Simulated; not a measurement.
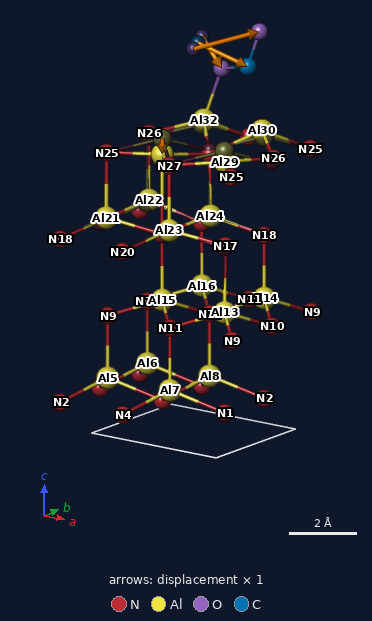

This is a constrained relaxation of a slab of composition Al16CN16O2 (cut from the P6_3mc phase). The starting structure is drawn faded, the final one solid; orange arrows show the displacements, at their true length.

A ball-and-stick model of the cell of the calculation, outlined in the plane, without the vacuum (origin shifted), seen slightly off an axis.

Case: 1 CO2 a cell, flat, over a top Al site. The slab is the (0 0 1) face of AlN with CO2 on it. 16 atoms are held fixed.

Method: DFT PBE+D3(BJ), scalar-relativistic, plane waves, PAW. Settings: plane-wave cutoff 420 eV; k-point mesh 3 × 3 × 1; occupations gaussian; smearing width 0.05 eV; no spin polarisation; dipole correction; atoms relaxed in a fixed cell; force threshold 0.04 eV/Å; at most 100 steps.

Question: What happened in the run?

Answer: The energy falls by 3.545 eV per cell of the calculation in 26 geometry steps. The largest force component left free by the constraints goes from 3.5 to 0.022 eV/Å. The forces were under the threshold at step 22 (counted from 0), but the run went on from there. The largest move is that of an O atom, 2.12 Å at 78° to the normal (+c side). By element the largest moves are O 2.12 Å, C 1.70 Å, Al 0.49 Å, N 0.14 Å. The cell doesn't change. Some distances before and after: Al–O 2.680 → 1.766 Å, Al–N 2.982 → 2.431 Å, C–O 1.238 → 1.413 Å, Al–N 1.980 → 1.888 Å. New near contacts form, among them: Al–O (2.68 → 1.77 Å). Among the angles between lasting bonds that change: O–C–O 180.0° → 120.4°, Al–N–Al 106.1° → 91.6°, Al–N–Al 106.1° → 92.5°.

Limits of the set-up: the periodic images lie only 6.2 Å apart, so the values are limited by the cell's size.

Timing: the PBE+D3(BJ) relaxation behind this (35 atoms in its input) took 12 min on 4 threads of Arm Neoverse V1, with a peak memory of 2.2 GiB. Launch command: `dft run input.yaml --threads 4 --pin off --max-ram 10240MiB --backend cpu --events-out ev --progress --plain --runs-dir out`. The host was shared, so the time is rough. The program was a development build.
